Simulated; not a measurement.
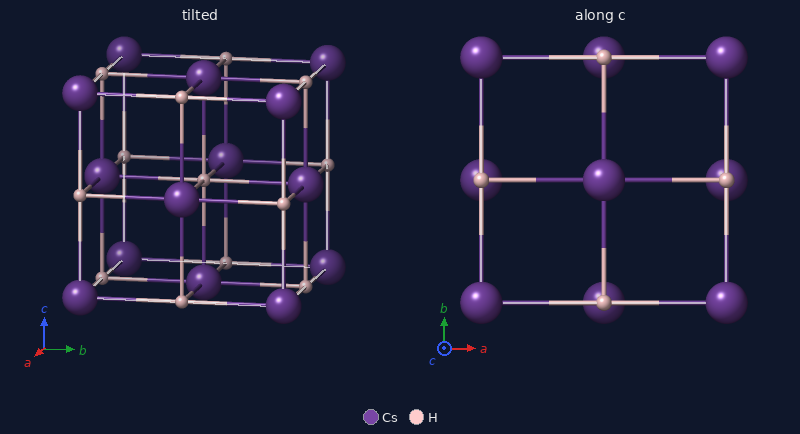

Ball-and-stick representation of a periodic structure, projected slightly off an axis and along the c axis. Atoms at the boundary of the conventional unit cell (the box) are drawn once for each face, edge or corner they touch. Cell: a = 6.38 Å, b = 6.38 Å, c = 6.38 Å, α = 90.00°, β = 90.00°, γ = 90.00°.

The initial geometry was a structure as deposited in the Crystallography Open Database. Earlier steps of the study may have refined or changed the cell and positions. It was run through an electronic-structure code as a DFT input.

### State composition, symmetry and coordination.

It has the composition CsH. Space group: Fm-3m (No. 225). Lattice: face-centred cubic. Prototype: rock salt (NaCl type). The cell has 8 atoms, namely 4 Cs, 4 H. Each Cs is bonded to six H in an octahedral arrangement at about 3.2 Å. The H atoms are each bonded to six Cs in an octahedral arrangement at about 3.2 Å. The bonds build a three-dimensional framework.

Calculation details: DFT r2SCAN, scalar-relativistic, plane waves, PAW; wavefunction cutoff 500 eV, k-points about 0.28 Å⁻¹ apart, Gaussian smearing of 0.02 eV, no spin polarisation.

### Does it come out as a metal, or with a gap?

A semiconductor at this level, with a gap of 2.68 eV, direct.

### Predict the Bader charges.

Cs +0.77 e; H -0.77 e.

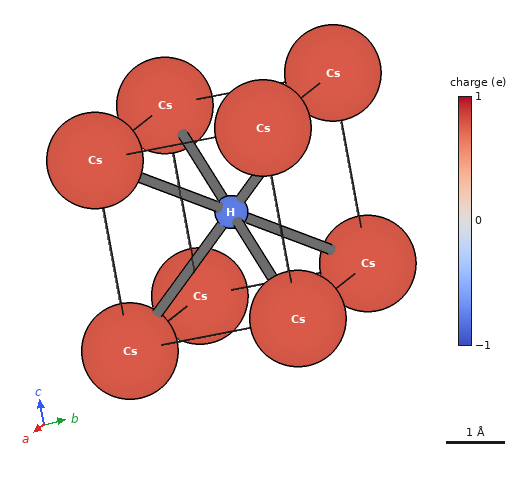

The atoms coloured by those charges. The run's cell of 2 atoms is drawn, so axes and origin can differ from the first picture.

### Can this geometry be taken as optimised?

Yes. All forces vanish to within 0.01 eV/Å. The pressure is 0.0 GPa, close to zero.

Cost: a run of the r2SCAN single point behind this (2 atoms in its input) took 17 s (wall time) on one thread of Arm Neoverse V1, with a peak memory of 0.48 GiB. Command: `dft run input.yaml --threads 1 --pin off --max-ram 2560MiB --backend cpu --events-out ev --progress --plain --runs-dir out`. The host was shared, and the program was a development build.
